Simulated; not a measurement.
**MoTe$_{2}$: single-point calculation (part 1 of 2)**

The run: single-point calculation of MoTe$_{2}$ (P6₃/mmc, 24 atoms in the cell). Method and program: DFT PBE+D3(BJ), scalar-relativistic, plane waves, PAW, no spin polarisation.

The structure derives from an entry of the Crystallography Open Database. Figures and captions count atoms from 1; the log counts them from 0 in places.

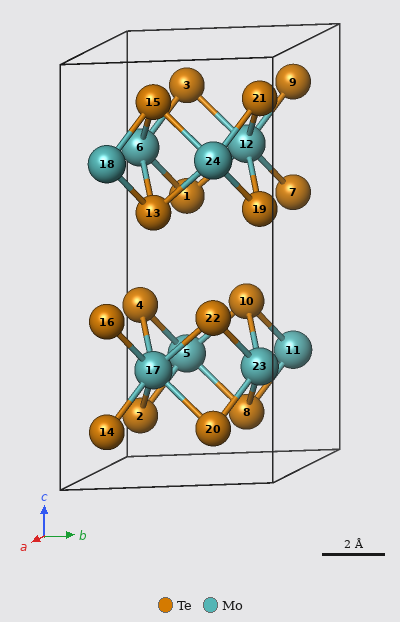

The structure (ball-and-stick view of the cell of the calculation, seen slightly off an axis; atoms are numbered from 1 in the order of the input). Near neighbours in the crystal (not all of them lie inside the picture): Te has 3 Mo at 2.72 Å; Mo has 6 Te at 2.72 Å.

Key numbers:

```tsv
quantity	value
outcome	converged
space group (tolerance 0.01 Å)	P6₃/mmc (194)
electrons treated	368
free energy	−151346.4718 eV
Fermi energy	12.471 eV
gap on the k-point mesh	0.79 eV
largest force (length of the vector)	0.008 eV/Å
hardware	4 threads of Arm Neoverse N1, 24 GiB of memory available, shared host
wall time	5.9 min (CPU time 23 min)
peak memory	3.5 GiB
```

Input:
```yaml
crystal:
  lattice:
    - [7.0391754296, 0.0, 0.0]
    - [-3.5195877148, 6.0961047437, 0.0]
    - [0.0, 0.0, 13.962583057]
  atoms:
    - { symbol: Te, position: [0.1666666667, 0.3333333333, 0.6200759763] }
    - { symbol: Te, position: [0.3333333333, 0.1666666667, 0.1200759763] }
    - { symbol: Te, position: [0.1666666667, 0.3333333333, 0.8799240237] }
    - { symbol: Te, position: [0.3333333333, 0.1666666667, 0.3799240237] }
    - { symbol: Mo, position: [0.1666666667, 0.3333333333, 0.25] }
    - { symbol: Mo, position: [0.3333333333, 0.1666666667, 0.75] }
    - { symbol: Te, position: [0.1666666667, 0.8333333333, 0.6200759763] }
    - { symbol: Te, position: [0.3333333333, 0.6666666667, 0.1200759763] }
    - { symbol: Te, position: [0.1666666667, 0.8333333333, 0.8799240237] }
    - { symbol: Te, position: [0.3333333333, 0.6666666667, 0.3799240237] }
    - { symbol: Mo, position: [0.1666666667, 0.8333333333, 0.25] }
    - { symbol: Mo, position: [0.3333333333, 0.6666666667, 0.75] }
    - { symbol: Te, position: [0.6666666667, 0.3333333333, 0.6200759763] }
    - { symbol: Te, position: [0.8333333333, 0.1666666667, 0.1200759763] }
    - { symbol: Te, position: [0.6666666667, 0.3333333333, 0.8799240237] }
    - { symbol: Te, position: [0.8333333333, 0.1666666667, 0.3799240237] }
    - { symbol: Mo, position: [0.6666666667, 0.3333333333, 0.25] }
    - { symbol: Mo, position: [0.8333333333, 0.1666666667, 0.75] }
    - { symbol: Te, position: [0.6666666667, 0.8333333333, 0.6200759763] }
    - { symbol: Te, position: [0.8333333333, 0.6666666667, 0.1200759763] }
    - { symbol: Te, position: [0.6666666667, 0.8333333333, 0.8799240237] }
    - { symbol: Te, position: [0.8333333333, 0.6666666667, 0.3799240237] }
    - { symbol: Mo, position: [0.6666666667, 0.8333333333, 0.25] }
    - { symbol: Mo, position: [0.8333333333, 0.6666666667, 0.75] }
basis:
  ecutwfc: 420
  ecutrho_ratio: 4
kpoints:
  mp_grid: { grid: [4, 4, 2] }
hamiltonian:
  xc: pbe
  dispersion: d3bj
scf:
  occupations: { method: fixed }
output:
  forces: true
  stress: false
  eigenvalues: true
  core_levels:
    shells: { Mo: "3d", Te: "3d" }
    counted_from: valence_top
    eps_inf: [19.791, 19.791, 11.035]
```

Launched with:
```bash
dft run input.yaml --threads 4 --pin off --max-ram 10240MiB --backend cpu --events-out ev --progress --plain --runs-dir out
```

What the program printed:
```
Engine: dft, aarch64-unknown-linux-gnu
Pseudopotentials: kind: paw
Pseudopotential: Te, paw, valence charge 16, recommended cutoff 420 eV (normal), Te.paw
Pseudopotential: Mo, paw, valence charge 14, recommended cutoff 420 eV (normal), Mo.paw
Functional definition: PBE
  parameter kappa = 0.804
  parameter beta = 0.06672455060314922
  exchange = pbe_x(kappa = kappa, mu = beta*pi^2/3)
  correlation = pbe_c(beta = beta)
Crystal: 24 atoms, lattice volume = 599.156 Å³
Basis set: ecut = 420 eV, 11681 PW (Γ), exchange–correlation on 96×96×192 points (8 copies of the dense FFT grid, shifted against one another)
Bands: 221, of which v1, the nominal top of the filled ones, is band 184 counted from 1 (183 counted from 0)
Symmetry: 96 space group operations
Space group: P63/mmc (ITA 194), of the structure as read, at distance tolerance 8.4e-5 Å
k-points: 8 of 32
Non-local potential: Te, projectors of the file, l = 0: 2, l = 1: 2, l = 2: 2, l = 3: 2
Non-local potential: Mo, projectors of the file, l = 0: 3, l = 1: 2, l = 2: 2, l = 3: 1
PAW form: soft (Blöchl's): semilocal exchange-correlation on the pseudo side does not see the compensation charge
PAW one-centre angular grid: Te, 590 points (default); XC on 64 Gauss nodes
PAW one-centre angular grid: Mo, 590 points (default); XC on 64 Gauss nodes
Initial density: superposition of atomic densities (neutral atoms: chi_scale 0, normalization atom), corrected by the library's trained network
Initial wavefunctions: pseudopotential atomic-orbital guess
Functional: x = pbe(κ = 0.804, μ = 0.2195149727645171), c = pbe(β = 0.06672455060314922)
SCF iter   1: F=—  HF=-151346.421377 eV  |F-HF|=—  |Δ(HF+E_count)|=         —  Δρ=4.19e-3  dr2=3.69e-2  ethr=1.77e-3  ⟨swp⟩=5.1  Hψ=5372  notcnv=0  defer=253
preconditioner: auto → Resta (q_TF=auto, 2.515 Å⁻¹)  ε∞=7.5  [insulator: Δε(μ)=0.796 eV  Ē_g=7.165 eV  n_scr=160 (ndim 8)  ℏωp=18.2 eV  f_vac=0.019  ε∞_Penn≈7.5]
SCF iter   2: F=—  HF=-151346.453790 eV  |F-HF|=—  |Δ(HF+E_count)|=   3.24e-2  Δρ=2.48e-3  dr2=1.24e-2  ethr=1.00e-5  ⟨swp⟩=2.4  Hψ=2650  notcnv=0  defer=273
SCF iter   3: F=—  HF=-151346.469584 eV  |F-HF|=—  |Δ(HF+E_count)|=   1.58e-2  Δρ=9.99e-4  dr2=8.58e-3  ethr=3.36e-6  ⟨swp⟩=2.0  Hψ=2072  notcnv=0  defer=269
SCF iter   4: F=—  HF=-151346.470982 eV  |F-HF|=—  |Δ(HF+E_count)|=   1.40e-3  Δρ=1.16e-4  dr2=6.56e-5  ethr=2.33e-6  ⟨swp⟩=2.0  Hψ=2014  notcnv=0  defer=269
SCF iter   5: F=—  HF=-151346.471751 eV  |F-HF|=—  |Δ(HF+E_count)|=   7.68e-4  Δρ=4.10e-5  dr2=1.23e-5  ethr=1.78e-8  ⟨swp⟩=3.0  Hψ=3015  notcnv=0  defer=237
SCF iter   6: F=—  HF=-151346.471773 eV  |F-HF|=—  |Δ(HF+E_count)|=   2.25e-5  Δρ=1.20e-5  dr2=1.06e-6  ethr=3.33e-9  ⟨swp⟩=3.0  Hψ=3053  notcnv=0  defer=238
SCF iter   7: F=—  HF=-151346.471775 eV  |F-HF|=—  |Δ(HF+E_count)|=   1.26e-6  Δρ=3.76e-6  dr2=1.11e-7  ethr=2.88e-10  ⟨swp⟩=2.0  Hψ=2114  notcnv=0  defer=237
SCF iter   8: F=-151346.471775 eV  HF=-151346.471775 eV  |F-HF|=4.66e-10  |Δ(HF+E_count)|=   8.52e-8  Δρ=8.94e-7  dr2=1.03e-8  ethr=2.72e-11  ⟨swp⟩=12.2  Hψ=9274  notcnv=0
SCF 1 converged in 8 iterations: F = -151346.471775 eV  dr2 = 1.03e-8
  greatest PAW one-centre occupation: 0.998 electrons in one spin orbital (limit 2), on the Mo atom at site 23 (counted from 0), in its partial waves of l = 0
── core hole 1/2: 3d of Te 0 ──
── 3d of Te 0: 559.697 eV over the cell without the hole, in 15 iterations ──
── core hole 2/2: 3d of Mo 4 ──
── 3d of Mo 4: 214.479 eV over the cell without the hole, in 16 iterations ──
SCF converged after 8 iterations
Free energy (F): -151346.471775 eV
Harris-Foulkes:  -151346.471775 eV  (|F-HF|=4.66e-10)
Internal energy: -151346.471775 eV  (E = F + TS)
E sigma→0 (E₀):  -151346.471775 eV
Fermi energy:    12.471349 eV
--- Per-component energies (eV) ---
  E_band       = -4573.416054
  E_kinetic    = 6435.160131
  E_local      = -29269.128087  (includes V_loc(G=0)·N_el)
  E_nonlocal   = -3810.892865
  E_hartree    = 16410.183350
  E_xc         = -3463.030879
  E_vxc        = -3507.736925  (∫ρ·V_xc dr)
  E_paw        = -100215.471471  (= ΣΔE_a)
  E_vpaw       = -7241.191756  (= ΣTr[D̂ρ^β])
  E_aug_tail   = -0.002448  (compensation charges beyond the density's cutoff)
  E_ewald      = -37420.409437
  E_disp       = -12.880069  (pairwise vdW)
  E_smearing   = -0.000000  (= −TS)
  E_closure    = 0.000000  (closes the sum)
  Σ components = -151346.471775   (vs F -151346.471775, Δ=0.00e0)
--- Forces (eV/Å), atoms counted from 1 ---
  atom   1  Te     0.00000000    -0.00000000     0.00752206
  atom   2  Te     0.00000000     0.00000000     0.00752206
  atom   3  Te    -0.00000000    -0.00000000    -0.00752206
  atom   4  Te    -0.00000000     0.00000000    -0.00752206
  atom   5  Mo     0.00000000    -0.00000000    -0.00000000
  atom   6  Mo     0.00000000    -0.00000000    -0.00000000
  atom   7  Te     0.00000000    -0.00000000     0.00752206
  atom   8  Te     0.00000000     0.00000000     0.00752206
  atom   9  Te    -0.00000000    -0.00000000    -0.00752206
  atom  10  Te    -0.00000000     0.00000000    -0.00752206
  atom  11  Mo    -0.00000000     0.00000000     0.00000000
  atom  12  Mo    -0.00000000    -0.00000000     0.00000000
  atom  13  Te     0.00000000    -0.00000000     0.00752206
  atom  14  Te     0.00000000     0.00000000     0.00752206
  atom  15  Te    -0.00000000    -0.00000000    -0.00752206
  atom  16  Te     0.00000000     0.00000000    -0.00752206
  atom  17  Mo    -0.00000000     0.00000000     0.00000000
  atom  18  Mo     0.00000000     0.00000000    -0.00000000
  atom  19  Te     0.00000000    -0.00000000     0.00752206
  atom  20  Te     0.00000000     0.00000000     0.00752206
  atom  21  Te    -0.00000000    -0.00000000    -0.00752206
  atom  22  Te    -0.00000000     0.00000000    -0.00752206
  atom  23  Mo    -0.00000000    -0.00000000     0.00000000
  atom  24  Mo     0.00000000    -0.00000000     0.00000000
  max |Σ_I F_I| component: 6.58e-18 eV/Å
--- Band table (eV; the first three rows and the last of 8) ---
  k-point 0: bands = ["-48.3400", "-48.3400", "-48.3308", "-48.3308", "-48.3308", "-48.3308", "-48.3308", "-48.3308", "-24.2402", "-24.2402", "-24.2402", "-24.2396", "-24.2396", "-24.2396", "-24.2299", "-24.2299", "-24.2295", "-24.2295", "-24.2197", "-24.2197", "-24.2197", "-24.2193", "-24.2193", "-24.2193", "-24.2192", "-24.2192", "-24.2190", "-24.2190", "-24.2068", "-24.2068", "-24.2068", "-24.2066", "-24.2066", "-24.2066", "-24.1984", "-24.1984", "-24.1984", "-24.1983", "-24.1983", "-24.1983",
      "-24.1772", "-24.1772", "-24.1772", "-24.1760", "-24.1760", "-24.1760", "-24.1734", "-24.1734", "-24.1734", "-24.1715", "-24.1715", "-24.1715", "-24.1691", "-24.1691", "-24.1691", "-24.1687", "-24.1687", "-24.1687", "-24.1657", "-24.1657", "-24.1640", "-24.1640", "-24.1576", "-24.1576", "-24.1576", "-24.1555", "-24.1555", "-24.1555", "-24.1554", "-24.1554", "-24.1538", "-24.1538", "-24.1450", "-24.1435", "-24.1366", "-24.1362", "-24.1362", "-24.1362", "-24.1362", "-24.1362",
      "-24.1362", "-24.1351", "-24.1243", "-24.1243", "-24.1243", "-24.1234", "-24.1234", "-24.1234", "-22.5010", "-22.5010", "-22.4910", "-22.4910", "-22.4910", "-22.4910", "-22.4910", "-22.4910", "-22.4341", "-22.4341", "-22.4341", "-22.4341", "-22.4341", "-22.4341", "-22.3789", "-22.3789", "-22.3789", "-22.3789", "-22.3789", "-22.3789", "-22.3529", "-22.3529", "-22.3529", "-22.3529", "-0.5430", "-0.1987", "0.2791", "0.8103", "1.5909", "1.5909", "1.5909", "1.7425",
      "1.7425", "1.7425", "1.8560", "1.8560", "1.8560", "2.0073", "2.0073", "2.0073", "6.5928", "6.6624", "6.6624", "6.6624", "6.9636", "6.9636", "6.9636", "7.5570", "7.5570", "7.5570", "7.6645", "7.6645", "7.6645", "7.9367", "8.5714", "8.5714", "8.5714", "9.3031", "9.3031", "9.3031", "9.3278", "9.9836", "9.9836", "9.9836", "10.0919", "10.0919", "10.0919", "10.4872", "10.4872", "10.4872", "10.6594", "10.6594",
      "10.6594", "10.6954", "10.6954", "10.7120", "10.7120", "11.4163", "11.4601", "11.4601", "11.4722", "11.4722", "11.4722", "11.4977", "11.4977", "11.5293", "11.5293", "11.5293", "11.8867", "11.8867", "11.8867", "12.1665", "12.1946", "12.1946", "12.1946", "12.4713", "13.7539", "13.7539", "13.7539", "13.8142", "13.8142", "13.8142", "13.9266", "13.9266", "13.9266", "14.2754", "14.2754", "14.2754", "15.0593", "15.0593", "15.0593", "15.3619",
      "15.3619", "15.5035", "15.5035", "15.5694", "15.5694", "15.6435", "15.6435", "15.6435", "15.8366", "15.8366", "16.1788", "16.1788", "16.1788", "16.2961", "16.2961", "16.2961", "16.5178", "16.5178", "16.5178", "16.5458", "16.5458"]
```
